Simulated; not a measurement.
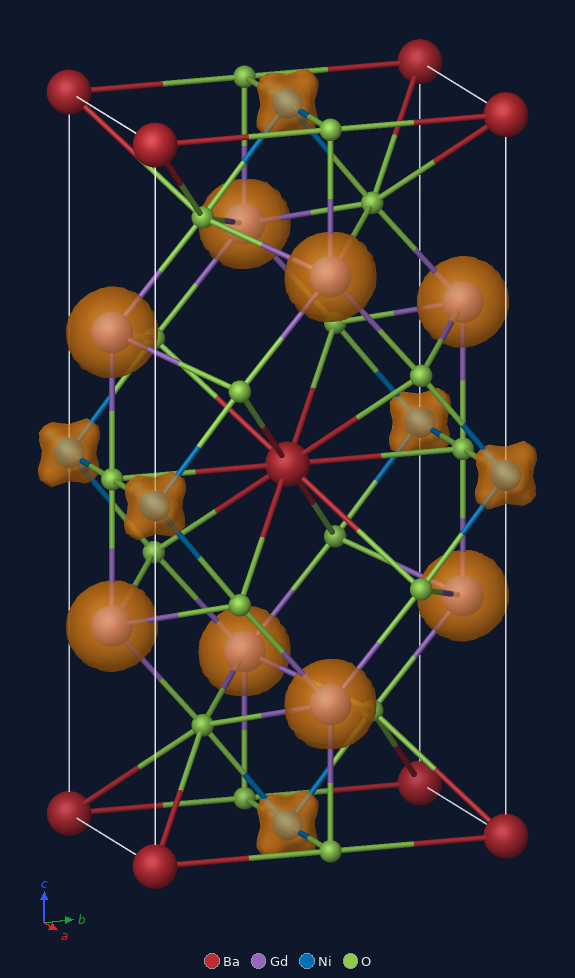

Figure. BaGd$_{2}$NiO$_{5}$. Isosurfaces of the spin density at +1 (orange) and −1 e/Å³ (purple), seen slightly off an axis. Sticks mark near contacts.

Space group Immm; Hubbard U of 6 eV on Gd f and 6.2 eV on Ni d only; spin-polarised.

These are results of DFT PBE+U, scalar-relativistic, plane waves, PAW, not measurements.

Core electrons are frozen (PAW), and the valence fields are smoothed inside the atomic spheres.

```yaml
crystal:
  lattice:
    - [3.83496, 0.00000, 0.00000]
    - [0.00000, 5.87015, 0.00000]
    - [0.00000, 0.00000, 11.61871]
  atoms:
    - { symbol: Ba, position: [0.00000, 0.00000, 0.00000] }
    - { symbol: Ba, position: [0.50000, 0.50000, 0.50000] }
    - { symbol: Gd, position: [0.00000, 0.50000, 0.20355] }
    - { symbol: Gd, position: [0.50000, 0.00000, 0.70355] }
    - { symbol: Gd, position: [0.50000, 0.00000, 0.29645] }
    - { symbol: Gd, position: [0.00000, 0.50000, 0.79645] }
    - { symbol: Ni, position: [0.00000, 0.00000, 0.50000] }
    - { symbol: Ni, position: [0.50000, 0.50000, 0.00000] }
    - { symbol: O, position: [0.00000, 0.75835, 0.35194] }
    - { symbol: O, position: [0.50000, 0.25835, 0.85194] }
    - { symbol: O, position: [0.00000, 0.24165, 0.35194] }
    - { symbol: O, position: [0.50000, 0.74165, 0.85194] }
    - { symbol: O, position: [0.00000, 0.24165, 0.64806] }
    - { symbol: O, position: [0.50000, 0.74165, 0.14806] }
    - { symbol: O, position: [0.50000, 0.25835, 0.14806] }
    - { symbol: O, position: [0.00000, 0.75835, 0.64806] }
    - { symbol: O, position: [0.00000, 0.50000, 0.00000] }
    - { symbol: O, position: [0.50000, 0.00000, 0.50000] }
```

Q: Describe the spin distribution.

A: The largest spin moments sit on Gd: +6.9 μB (×4) in one cell of 18 atoms, with smaller moments on other sites: Ni (up to +1.65 μB): parallel moments (a ferromagnetic arrangement) in this solution. The cell of the calculation (9 atoms) carries 16.0 μB of net spin moment. Only one sign reaches the isovalue.

The PBE+U cell relaxation behind this (9 atoms in its input) took 3 min (wall time) on 8 threads of Arm Neoverse V2, with a peak memory of 2.1 GiB. The command was `dft run input.yaml --threads 8 --pin off --max-ram 14336MiB --backend cpu --events-out ev --progress --plain --runs-dir out`. The host was shared with other jobs. The program was a development build.
